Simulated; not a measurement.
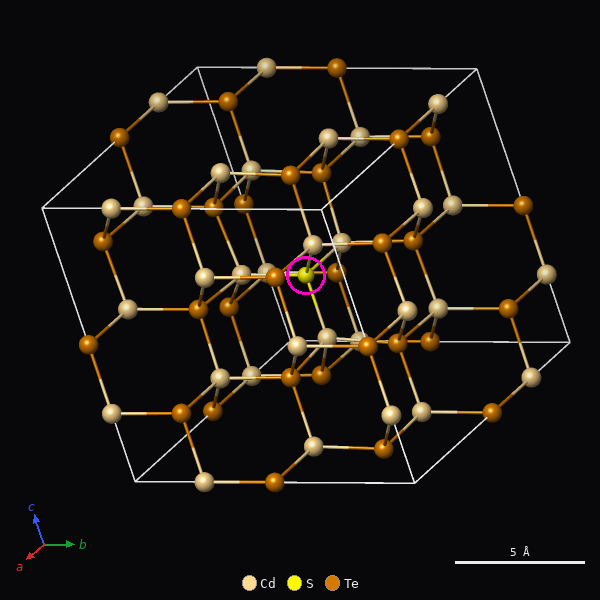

We look at a ball-and-stick model of the crystal from a general direction. The parallelepiped is the supercell. The host is CdTe, in a cell of 32 sites, and the cell is neutral. A ring marks the defect's site.

### What imperfection does the supercell contain?

Sulfur on a tellurium site (a substitutional impurity). It is bonded to four Cd in a tetrahedral arrangement at about 2.6 Å.

The atoms were relaxed in the host's cell with DFT PBEsol, scalar-relativistic, plane waves, PAW.

Cost: the PBEsol relaxation behind this (32 atoms in its input) needed 74 s (wall time) on 8 threads of Arm Neoverse V2, with a peak memory of 3.5 GiB. The machine was shared with other jobs. The program was a development build.
